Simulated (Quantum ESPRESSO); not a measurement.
## Ga$_{2}$Cu: 7 runs along one coordinate

System: Ga$_{2}$Cu (P4/mmm, 3 atoms in the cell).
Method: Kohn-Sham DFT of a periodic cell, PBE, SSSP 1.3 efficiency PBE, no spin polarisation (Quantum ESPRESSO 7.5).

The 7 runs differ only in the geometry, by an even scaling of the cell at fixed fractional positions. The structure derives from an entry of the Crystallography Open Database.

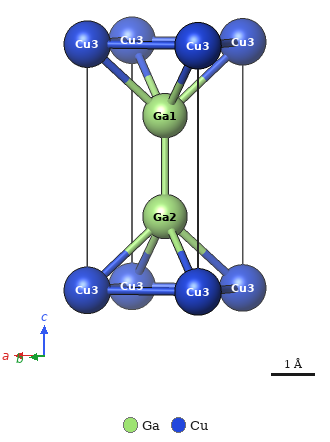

Figure 1. The structure of run 4 (ball-and-stick view of the cell of the calculation, seen at an oblique angle; atoms are numbered from 1 in the order of the input).

### Input file of run 4
```
&CONTROL
  calculation = 'scf'
  prefix = 'pwscf'
  outdir = './tmp'
  pseudo_dir = './pseudo'
  tprnfor = .true.
  tstress = .true.
  disk_io = 'low'
/
&SYSTEM
  ibrav = 0
  nat = 3
  ntyp = 2
  ecutwfc = 70
  ecutrho = 560
  nbnd = 27
  occupations = 'smearing'
  smearing = 'fd'
  degauss = 0.00367493
/
&ELECTRONS
  conv_thr = 6d-10
  electron_maxstep = 120
  mixing_beta = 0.5
/
ATOMIC_SPECIES
Ga    69.7230 Ga.pbe-dn-kjpaw_psl.1.0.0.UPF
Cu    63.5460 Cu.paw.z_11.ld1.psl.v1.0.0-low.upf
CELL_PARAMETERS angstrom
   2.8300000000    0.0000000000    0.0000000000
   0.0000000000    2.8300000000    0.0000000000
   0.0000000000    0.0000000000    5.8390000000
ATOMIC_POSITIONS crystal
Ga     0.5000000000    0.5000000000    0.7050000000
Ga     0.5000000000    0.5000000000    0.2950000000
Cu     0.0000000000    0.0000000000    0.0000000000
K_POINTS automatic
9 9 5 0 0 0
```

### File pp_density.in of run 4
```
&INPUTPP
  prefix = 'pwscf'
  outdir = './tmp'
  filplot = 'density.dat'
  plot_num = 0
/
&PLOT
  nfile = 1
  filepp(1) = 'density.dat'
  iflag = 3
  output_format = 6
  fileout = 'density.cube'
/
```

### File pp_potential.in of run 4
```
&INPUTPP
  prefix = 'pwscf'
  outdir = './tmp'
  filplot = 'potential.dat'
  plot_num = 11
/
&PLOT
  nfile = 1
  filepp(1) = 'potential.dat'
  iflag = 3
  output_format = 6
  fileout = 'potential.cube'
/
```

Command:
```bash
OMP_NUM_THREADS=1 pw.x -in pw.in > pw.out
OMP_NUM_THREADS=1 pp.x -in pp_density.in > pp_density.out
OMP_NUM_THREADS=1 pp.x -in pp_potential.in > pp_potential.out
```

Run 6 has the same physical settings and fractional positions; its lattice vectors (Å) are:
```
   2.867241    0.000000    0.000000
   0.000000    2.867241    0.000000
   0.000000    0.000000    5.915838
```

### Results, with one run withheld

```csv
run,volume per atom (Å³),"free energy per atom, from the lowest run given (meV)",pressure (GPa)
1,14.653,26.51,7.53
2,14.964,13.72,5.14
3,15.276,5.35,3.02
4,15.588,0.91,1.11
5,15.900,0.00,−0.58
6,16.212,?,?
7,16.523,7.23,−3.43
```

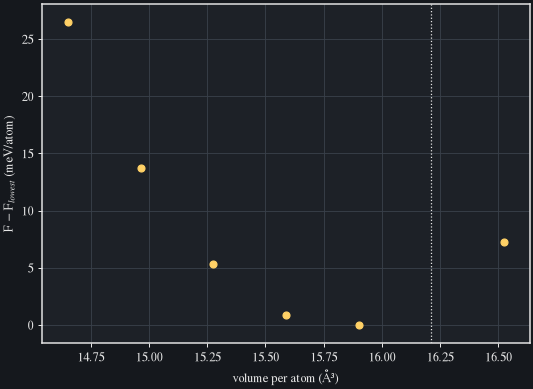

Figure 2. Free energy per atom of the runs given; the dotted line marks run 6.

Fit the runs given and predict run 6.

A cubic polynomial in V^(−2/3) (the Birch–Murnaghan form), fitted to the 6 runs given, misses them by at most 0.01 meV per atom. With x = V^(−2/3) − 0.16111 Å⁻², it reads F = 2.2301 + 1862 x + 3.7775e+05 x² + 1.018e+06 x³ (meV per atom). At run 6 it gives 2.23 meV per atom, and the run itself gives 2.22. The slope of the fit gives a pressure −dF/dV of −1.89 GPa there, and the run prints −2.09 GPa. The two needn't agree exactly: the fit is approximate, and the printed stress carries an error of its own. The fit has its minimum at 15.829 Å³ per atom, where V d²F/dV² gives 83.8 GPa. Cell shape and fractional positions are held, so this is the stiffness under even scaling; the relaxed bulk modulus wasn't computed.

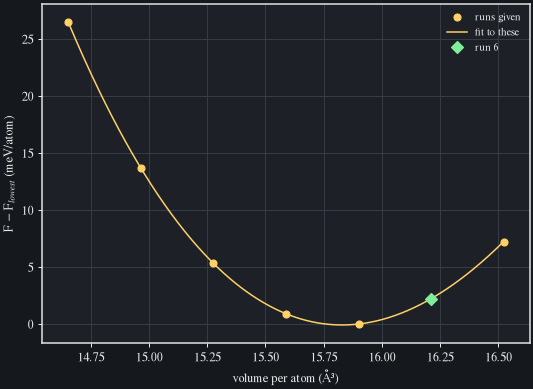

Figure 3. The fit and the withheld run.

### Some lines of the output (run 6)
```
[...]
     total energy              =    -768.96048068 Ry
     total energy              =    -768.96367034 Ry
     total energy              =    -768.96371127 Ry
     total energy              =    -768.96378130 Ry
     total energy              =    -768.96387121 Ry
     total energy              =    -768.96390491 Ry
     total energy              =    -768.96390660 Ry
     total energy              =    -768.96390715 Ry
     total energy              =    -768.96390721 Ry
     the Fermi energy is    10.6319 ev
!    total energy              =    -768.96390722 Ry
     The total energy is F=E-TS. E is the sum of the following terms:
     Computing stress (Cartesian axis) and pressure
          total   stress  (Ry/bohr**3)                   (kbar)     P=      -20.93
```

Run times: 7 timed runs behind this (PBE single point; inputs of 3 atoms) took 2.1 to 2.4 min of wall time each (median 2.2 min), on one thread of Arm Neoverse V1. The hosts were shared, so the times are rough.
